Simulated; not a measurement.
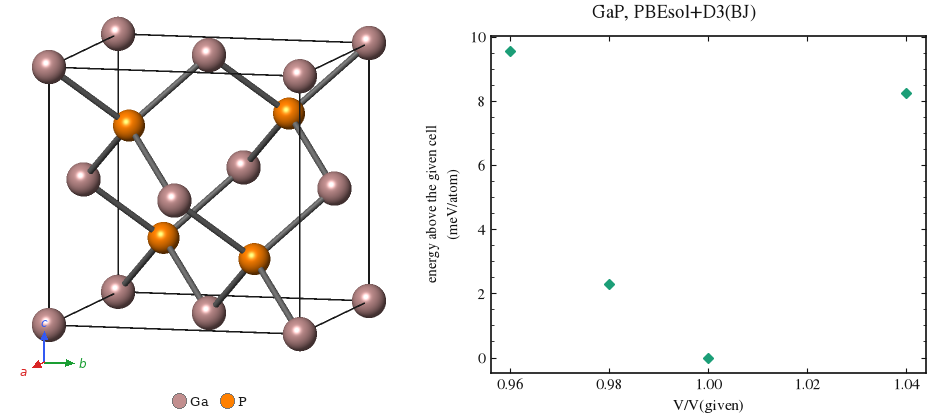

The figure shows the energy above the given cell against V/V(given) for GaP, space group F-43m (No. 216). The conventional cell is drawn beside the plot.

Cell as given: a = 3.812 Å, b = 3.812 Å, c = 3.812 Å, α = 60.00°, β = 60.00°, γ = 60.00°; 2 atoms.

Computed with an electronic-structure code: plane-wave density functional theory, PAW datasets, Gaussian smearing 0.05 eV: equation of state, the given zero-pressure cell scaled in volume with shape and atoms relaxed (as far as symmetry leaves them free). Level: PBEsol with D3(BJ), no spin polarisation. The state reached is without moments.

exact exchange fraction 0; fraction rule fixed; exchange screening 0 1/Å; wave cutoff 420 eV; k mesh 8×8×8.

V(given) is 19.59 Å³/atom.

The point at V/V(given) 1.02 is left out of the plot. What does the calculation give there?

```tsv
V/V(given)	energy above the given cell (meV/atom)
1.02	2.13
```

Run times: 5 of the runs behind this (inputs of 2 atoms) took 0.63 to 0.65 s of wall time each (median 0.63 s), on 4 threads of Arm Neoverse V1. The hosts were shared, and the program was a development build.
